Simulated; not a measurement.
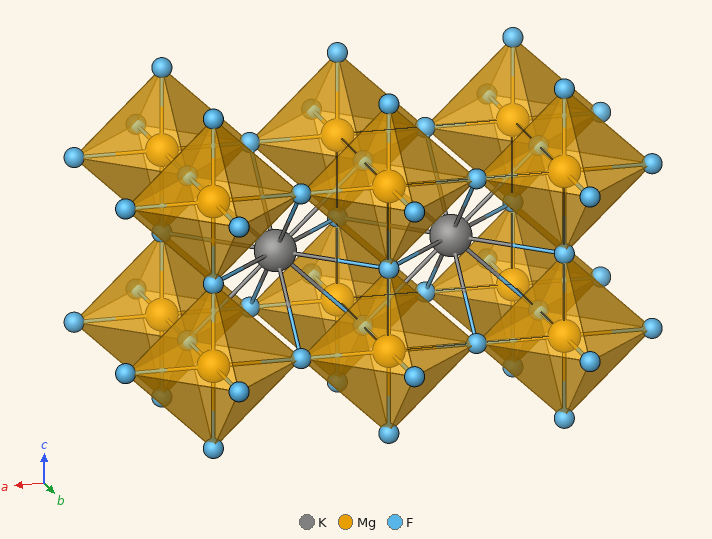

A polyhedral rendering, viewed from a general direction. Shown are 2×1×1 repeats of the simulation cell, one of them outlined in solid lines. Some atoms of the next cells are drawn as well.

Input for the calculation:
```yaml
crystal:
  lattice:
    - [4.105477, 0.0, 0.0]
    - [0.0, 4.105477, 0.0]
    - [0.0, 0.0, 3.866323]
  atoms:
    - { symbol: K, position: [0.5, 0.5, 0.5] }
    - { symbol: Mg, position: [0.0, 0.0, 0.0] }
    - { symbol: F, position: [0.5, 0.0, 0.0] }
    - { symbol: F, position: [0.0, 0.5, 0.0] }
    - { symbol: F, position: [0.0, 0.0, 0.5] }
basis:
  ecutwfc: 420
kpoints:
  mp_grid: { grid: [6, 6, 6] }
hamiltonian:
  xc: pbesol
scf:
  occupations: { method: gaussian, width: 0.05 }
output:
  forces: true
  stress: true
  eigenvalues: true
  write_density: true
  write_potential: true
  elf: true
  volumetric_format: npy
```
Run as:
```sh
dft run input.yaml --threads 1 --pin off --max-ram 2560MiB --backend cpu --events-out ev --progress --plain --runs-dir out
```

The calculation used DFT PBEsol, scalar-relativistic, plane waves, PAW, with 420 eV cutoff, 6×6×6 k-mesh, Gaussian smearing of 0.05 eV, no spin polarisation.

**What does the calculation say: metal or gapped?**

An insulator at this level, with a gap of 6.92 eV on the k-mesh (the true edges may lie between mesh points, so the gap can be somewhat smaller).

**What is the computed pressure?**

The computed pressure is -1.3 GPa (stretched: it would shrink). The stress isn't hydrostatic: its largest component is 3.2 GPa in size.

Starting structure: a structure as deposited in the Crystallography Open Database. The cell was then strained or its atoms displaced on purpose. A calculation with the program used it as input.

Run time: the PBEsol single point behind this (5 atoms in its input) took 4.9 s (wall time) on one thread of Arm Neoverse V2, with a peak memory of 0.34 GiB. The host was shared, so the time is rough. The program was a development build.
